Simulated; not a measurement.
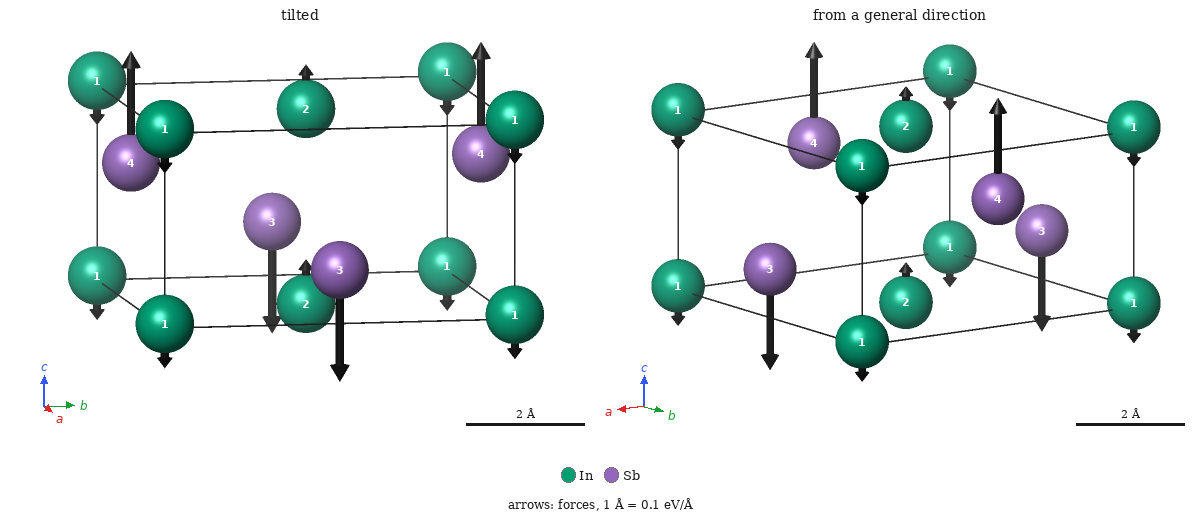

The figure gives a spheres-only picture of the atoms, viewed slightly off an axis and from a general direction. Lines trace the edges of the simulation cell. The arrows are the computed forces on the atoms.

System: InSb. Method: DFT PBEsol, scalar-relativistic, plane waves, PAW; plane-wave cutoff 420 eV, an 8×8×14 sampling of the Brillouin zone, Gaussian smearing of 0.1 eV, no spin polarisation.

Question: Are the atoms in equilibrium?

Answer: No. The atoms still feel forces of up to about 0.15 eV/Å, above a usual threshold of 0.01 to 0.03 eV/Å.

Question: Find the atom with the largest force.

Answer: Sb3 and Sb4, about 0.15 eV/Å.

The structure was taken from a structure listed in the Materials Project. The cell was then strained or its atoms displaced on purpose. The program was used for an electronic-structure calculation on it.

The PBEsol single point behind this (4 atoms in its input) took 15 s of wall time on one thread (processor not recorded). The program was a development build.
